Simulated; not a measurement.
**Nudged elastic band of MgAl8As8 (charge +2) (part 3 of 3)**

Continued. System: MgAl8As8 (defect cell, 17 atoms in the cell, total charge +2). Method: DFT PBEsol, scalar-relativistic, plane waves, PAW, no spin polarisation; cutoff 420 eV, 2×2×2 k-mesh, Gaussian smearing of 0.02 eV. The structure derives from a Materials Project entry. It belongs to a series of runs on one base structure; here: climbing-image band for the jump of Mg by 4.01 A.

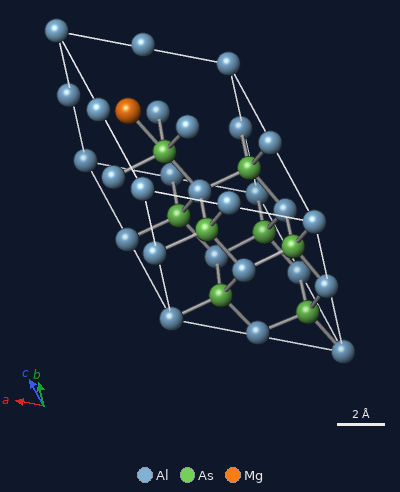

Fig. 1: The structure as given in the input (ball-and-stick view of the cell of the calculation, seen at an oblique angle).

## The last band as extended XYZ (Å, eV, eV/Å)
```
17
Lattice="0.0000 5.6758 -5.6758 5.6758 5.6758 0.0000 5.6758 0.0000 -5.6758" Properties=species:S:1:pos:R:3:forces:R:3 image=0 energy=-44632.86422
Al    2.8553    2.8552   -5.5839   -0.0005  -0.0005   0.0056
Al    5.6924    5.6930   -5.6968    0.0013   0.0004   0.0051
Al    2.8547    0.1281   -2.8556   -0.0020   0.0022  -0.0021
Al    5.5822    2.8560   -2.8554   -0.0009   0.0015  -0.0016
Al    0.1279    2.8547   -2.8555    0.0028  -0.0017  -0.0017
Al    2.8560    5.5825   -2.8553    0.0012  -0.0016  -0.0013
Al    0.0179    0.0176   -0.0156   -0.0005  -0.0001  -0.0021
Al    2.8554    2.8555   -0.1295   -0.0003   0.0003   0.0019
As    1.4182    1.4182   -1.4184    0.0033   0.0030  -0.0019
As    4.2929    4.2929   -1.4180   -0.0030  -0.0032  -0.0022
As    1.4193    4.2914   -4.2916    0.0024  -0.0020   0.0033
As    4.2949    7.0917   -4.2946   -0.0031   0.0011  -0.0045
As    4.2916    1.4191   -4.2919   -0.0020   0.0023   0.0035
As    7.0914    4.2953   -4.2949    0.0003  -0.0022  -0.0044
As    4.2925    4.2925   -7.0939   -0.0015  -0.0005  -0.0058
As    7.0934    7.0934   -7.0932   -0.0009   0.0001  -0.0064
Mg    8.5299    8.5308   -8.5364    0.0036   0.0009   0.0146
17
Lattice="0.0000 5.6758 -5.6758 5.6758 5.6758 0.0000 5.6758 0.0000 -5.6758" Properties=species:S:1:pos:R:3:forces:R:3 image=1 energy=-44632.54360
Al    2.9351    2.7466   -5.5141   -0.0728   0.0576  -0.0148
Al    5.5158    5.8449   -5.5167   -0.0124  -0.0001   0.0124
Al    2.9260    0.1697   -2.9271   -0.0601  -0.0220   0.0602
Al    5.5132    2.7464   -2.9360    0.0148   0.0578   0.0728
Al    0.0708    2.8946   -2.7963    0.0341   0.0386   0.0427
Al    2.7962    5.6097   -2.7969   -0.0314  -0.0365   0.0314
Al    0.1764   -0.1658   -0.1771   -0.0498   0.0429   0.0497
Al    2.7956    2.8946   -0.0717   -0.0428   0.0385  -0.0342
As    1.4770    1.4250   -1.4778   -0.0438   0.0202   0.0439
As    4.2695    4.2032   -1.4827   -0.0222   0.0443   0.0445
As    1.4819    4.2032   -4.2702   -0.0446   0.0443   0.0220
As    4.1128    7.2500   -4.1137   -0.0210   0.0133   0.0211
As    4.4405    1.2306   -4.4415   -0.0618   0.0737   0.0620
As    7.0148    4.3403   -4.3249   -0.0370   0.0460   0.0360
As    4.3239    4.3405   -7.0158   -0.0359   0.0459   0.0369
As    7.0202    7.0262   -7.0211   -0.0464   0.0582   0.0465
Mg    8.2231    8.8082   -8.2241    0.5333  -0.5225  -0.5331
17
Lattice="0.0000 5.6758 -5.6758 5.6758 5.6758 0.0000 5.6758 0.0000 -5.6758" Properties=species:S:1:pos:R:3:forces:R:3 image=2 energy=-44631.91498
Al    2.9662    2.6877   -5.4728    0.0120  -0.0293  -0.0210
Al    5.4951    5.8368   -5.4960   -0.0033  -0.0029   0.0034
Al    2.9561    0.1835   -2.9571    0.0288  -0.0144  -0.0287
Al    5.4719    2.6875   -2.9671    0.0210  -0.0292  -0.0121
Al    0.0194    2.8556   -2.8086   -0.0006  -0.0075   0.0070
Al    2.8112    5.6342   -2.8119   -0.0015   0.0030   0.0016
Al    0.1868   -0.2042   -0.1875    0.0065  -0.0076  -0.0067
Al    2.8079    2.8556   -0.0203   -0.0071  -0.0075   0.0006
As    1.4860    1.4105   -1.4868   -0.0121   0.0181   0.0121
As    4.2564    4.1658   -1.4928   -0.0030   0.0119   0.0104
As    1.4920    4.1658   -4.2569   -0.0104   0.0119   0.0028
As    4.1047    7.2326   -4.1056    0.0036  -0.0084  -0.0035
As    4.4701    1.1727   -4.4712   -0.0194   0.0173   0.0194
As    7.0201    4.3080   -4.3288   -0.0069   0.0090   0.0067
As    4.3278    4.3081   -7.0211   -0.0069   0.0090   0.0068
As    7.0254    6.9912   -7.0262   -0.0060   0.0404   0.0059
Mg    7.7228    9.2765   -7.7238    0.0051  -0.0136  -0.0047
17
Lattice="0.0000 5.6758 -5.6758 5.6758 5.6758 0.0000 5.6758 0.0000 -5.6758" Properties=species:S:1:pos:R:3:forces:R:3 image=3 energy=-44632.34296
Al    2.9406    2.6829   -5.6019    0.0007   0.0076   0.0122
Al    5.6047    5.6895   -5.6056    0.0352  -0.0317  -0.0352
Al    2.9510    0.0490   -2.9519   -0.0168  -0.0503   0.0168
Al    5.6010    2.6828   -2.9415   -0.0122   0.0076  -0.0007
Al   -0.0206    2.7666   -2.8602   -0.0028  -0.0043  -0.0122
Al    2.8469    5.6238   -2.8477    0.0206   0.0151  -0.0207
Al    0.0047   -0.0430   -0.0055   -0.0479   0.0055   0.0479
Al    2.8594    2.7665    0.0197    0.0121  -0.0043   0.0027
As    1.4601    1.3562   -1.4609    0.0014  -0.0095  -0.0014
As    4.2805    4.1651   -1.4506    0.0189   0.0031  -0.0063
As    1.4497    4.1652   -4.2813    0.0063   0.0030  -0.0190
As    4.2092    7.0688   -4.2101    0.0391  -0.0215  -0.0390
As    4.3395    1.3072   -4.3404   -0.0277   0.0364   0.0277
As    7.0898    4.2233   -4.2622    0.0194  -0.0183  -0.0119
As    4.2613    4.2234   -7.0907    0.0118  -0.0183  -0.0194
As    7.0800    7.0336   -7.0808    0.0219   0.0032  -0.0220
Mg    7.1890    9.8070   -7.1899   -0.0803   0.0767   0.0805
17
Lattice="0.0000 5.6758 -5.6758 5.6758 5.6758 0.0000 5.6758 0.0000 -5.6758" Properties=species:S:1:pos:R:3:forces:R:3 image=4 energy=-44632.10742
Al    3.0098    2.7161   -5.5784   -0.0409  -0.0226   0.0333
Al    5.7589    5.6437   -5.7599   -0.0380   0.0187   0.0380
Al    2.7541   -0.2234   -2.7550    0.0343   0.0597  -0.0344
Al    5.5776    2.7165   -3.0107   -0.0332  -0.0229   0.0410
Al    0.0673    2.7602   -2.8637   -0.0391  -0.0307   0.0061
Al    3.0079    5.8011   -3.0088   -0.0597  -0.0382   0.0598
Al   -0.1838    0.1269    0.1831   -0.0007  -0.0440   0.0007
Al    2.8628    2.7603   -0.0683   -0.0060  -0.0307   0.0391
As    1.3513    1.2790   -1.3521    0.0029  -0.0097  -0.0029
As    4.2127    4.2884   -1.4681    0.0229  -0.0483   0.0305
As    1.4673    4.2883   -4.2134   -0.0304  -0.0483  -0.0230
As    4.4219    7.1452   -4.4228   -0.0644  -0.0408   0.0643
As    4.0433    1.2762   -4.0439    0.0402   0.0018  -0.0403
As    7.0675    4.1332   -4.3228   -0.0106   0.0037   0.0237
As    4.3217    4.1331   -7.0683   -0.0236   0.0037   0.0107
As    7.1843    7.0845   -7.1853   -0.0494  -0.0082   0.0493
Mg    6.7495    9.6385   -6.7502    0.2958   0.2566  -0.2959
17
Lattice="0.0000 5.6758 -5.6758 5.6758 5.6758 0.0000 5.6758 0.0000 -5.6758" Properties=species:S:1:pos:R:3:forces:R:3 image=5 energy=-44632.22838
Al    3.0389    2.7690   -5.6007    0.0558   0.0533  -0.0452
Al    5.7664    5.6199   -5.7674    0.0392  -0.0227  -0.0392
Al    2.7000   -0.2135   -2.7009   -0.0271   0.0129   0.0271
Al    5.5999    2.7693   -3.0398    0.0452   0.0531  -0.0556
Al    0.0816    2.8244   -2.8060    0.0399   0.0617   0.0299
Al    3.0353    5.8573   -3.0362    0.0549   0.0613  -0.0548
Al   -0.1251    0.1849    0.1243    0.0857   0.0620  -0.0858
Al    2.8052    2.8245   -0.0826   -0.0299   0.0617  -0.0398
As    1.3702    1.3413   -1.3711    0.0457   0.0609  -0.0458
As    4.1753    4.3413   -1.5042   -0.0069   0.0483  -0.0626
As    1.5033    4.3412   -4.1761    0.0626   0.0483   0.0069
As    4.4552    7.2248   -4.4562    0.0589   0.0809  -0.0589
As    4.0563    1.2750   -4.0570    0.0427  -0.0053  -0.0428
As    7.0754    4.1796   -4.3117    0.0358   0.0460  -0.0155
As    4.3107    4.1795   -7.0762    0.0156   0.0460  -0.0358
As    7.2071    7.0534   -7.2080    0.0456  -0.0343  -0.0456
Mg    6.1451    8.9961   -6.1459   -0.5637  -0.6339   0.5636
17
Lattice="0.0000 5.6758 -5.6758 5.6758 5.6758 0.0000 5.6758 0.0000 -5.6758" Properties=species:S:1:pos:R:3:forces:R:3 image=6 energy=-44632.86422
Al    2.9658    2.8547   -5.6934    0.0028  -0.0017  -0.0017
Al    5.6939    5.5825   -5.6932    0.0012  -0.0016  -0.0013
Al    2.8558    0.0176   -2.8535   -0.0005  -0.0001  -0.0021
Al    5.6933    2.8555   -2.9674   -0.0003   0.0003   0.0019
Al    0.0174    2.8552   -2.7460   -0.0005  -0.0005   0.0056
Al    2.8545    5.6930   -2.8589    0.0013   0.0004   0.0051
Al    0.0168    0.1281   -0.0177   -0.0020   0.0022  -0.0021
Al    2.7443    2.8560   -0.0175   -0.0009   0.0015  -0.0016
As    1.4537    1.4191   -1.4540   -0.0020   0.0023   0.0035
As    4.2535    4.2953   -1.4570    0.0003  -0.0022  -0.0044
As    1.4546    4.2925   -4.2560   -0.0015  -0.0005  -0.0058
As    4.2555    7.0934   -4.2553   -0.0009   0.0001  -0.0064
As    4.2561    1.4182   -4.2563    0.0033   0.0030  -0.0019
As    7.1308    4.2929   -4.2559   -0.0030  -0.0032  -0.0022
As    4.2572    4.2914   -7.1295    0.0024  -0.0020   0.0033
As    7.1328    7.0917   -7.1325   -0.0031   0.0011  -0.0045
Mg    5.6920    8.5308   -5.6985    0.0036   0.0009   0.0146
```

This output came from the following input.

## Input
```yaml
crystal:
  lattice:
    - [0.0, 5.675801601, -5.675801601]
    - [5.675801601, 5.675801601, 0.0]
    - [5.675801601, 0.0, -5.675801601]
  atoms:
    - { symbol: Al, position: [0.4919003094, 0.0111488432, 0.4919136335] }
    - { symbol: Al, position: [0.5019041866, 0.5011193032, 0.5018003422] }
    - { symbol: Al, position: [0.0113633659, 0.0112073757, 0.4917577733] }
    - { symbol: Al, position: [0.0113778195, 0.4918094786, 0.4917029419] }
    - { symbol: Al, position: [0.4917724163, 0.0111957648, 0.011332456] }
    - { symbol: Al, position: [0.4917169911, 0.491836642, 0.0113475012] }
    - { symbol: Al, position: [0.0013518568, 0.0017556676, 0.0014043641] }
    - { symbol: Al, position: [0.0114138041, 0.4916925127, 0.0113942671] }
    - { symbol: As, position: [0.1249561693, 0.1249165217, 0.1249467061] }
    - { symbol: As, position: [0.1249197085, 0.6314373858, 0.1249109739] }
    - { symbol: As, position: [0.6310764546, 0.1250089915, 0.1250532939] }
    - { symbol: As, position: [0.6246998795, 0.6247621476, 0.1319458987] }
    - { symbol: As, position: [0.1250438307, 0.1249910085, 0.6311227352] }
    - { symbol: As, position: [0.1320375485, 0.6247302251, 0.6246734716] }
    - { symbol: As, position: [0.6249262534, 0.1313460551, 0.6249320681] }
    - { symbol: As, position: [0.6248584272, 0.6248987267, 0.6248654848] }
    - { symbol: Mg, position: [0.7520793709, 0.7509271137, 0.7519202571] }
total_charge: 2
basis:
  ecutwfc: 420
  xc_grid: 2
kpoints:
  mp_grid: { grid: [2, 2, 2], shift: [0.0, 0.0, 0.0] }
hamiltonian:
  xc: pbesol
scf:
  occupations: { method: gaussian, width: 0.02 }
output:
  forces: true
neb:
  images: 5
  f_tol: 0.05
  max_iterations: 70
  order_check: false
  final_atoms:
    - { symbol: Al, position: [0.4917724163, 0.0111957648, 0.511332456] }
    - { symbol: Al, position: [0.4917169911, 0.491836642, 0.5113475012] }
    - { symbol: Al, position: [0.0013518568, 0.0017556676, 0.5014043641] }
    - { symbol: Al, position: [0.0114138041, 0.4916925127, 0.5113942671] }
    - { symbol: Al, position: [0.4919003094, 0.0111488432, -0.0080863665] }
    - { symbol: Al, position: [0.5019041866, 0.5011193032, 0.0018003422] }
    - { symbol: Al, position: [0.0113633659, 0.0112073757, -0.0082422267] }
    - { symbol: Al, position: [0.0113778195, 0.4918094786, -0.0082970581] }
    - { symbol: As, position: [0.1250438307, 0.1249910085, 0.1311227352] }
    - { symbol: As, position: [0.1320375485, 0.6247302251, 0.1246734716] }
    - { symbol: As, position: [0.6249262534, 0.1313460551, 0.1249320681] }
    - { symbol: As, position: [0.6248584272, 0.6248987267, 0.1248654848] }
    - { symbol: As, position: [0.1249561693, 0.1249165217, 0.6249467061] }
    - { symbol: As, position: [0.1249197085, 0.6314373858, 0.6249109739] }
    - { symbol: As, position: [0.6310764546, 0.1250089915, 0.6250532939] }
    - { symbol: As, position: [0.6246998795, 0.6247621476, 0.6319458987] }
    - { symbol: Mg, position: [0.7520793709, 0.7509271137, 0.2519202571] }
```

Launch command:
```bash
dft run input.yaml --threads 4 --pin off --max-ram 8192MiB --backend cpu --events-out ev --progress --plain --runs-dir out
```

## Key numbers

| quantity | value |
| --- | --- |
| outcome | converged |
| highest image above the start | 0.949 eV |
| highest image above the end | 0.949 eV |
| electrons treated | 152 |
| hardware | 4 threads of Arm Neoverse V2, 24 GiB of memory available, shared host |
| wall time | 5.8 min (CPU time 15 min) |
| peak memory | 2.1 GiB |

## Notes

The order of the saddle point was not checked.
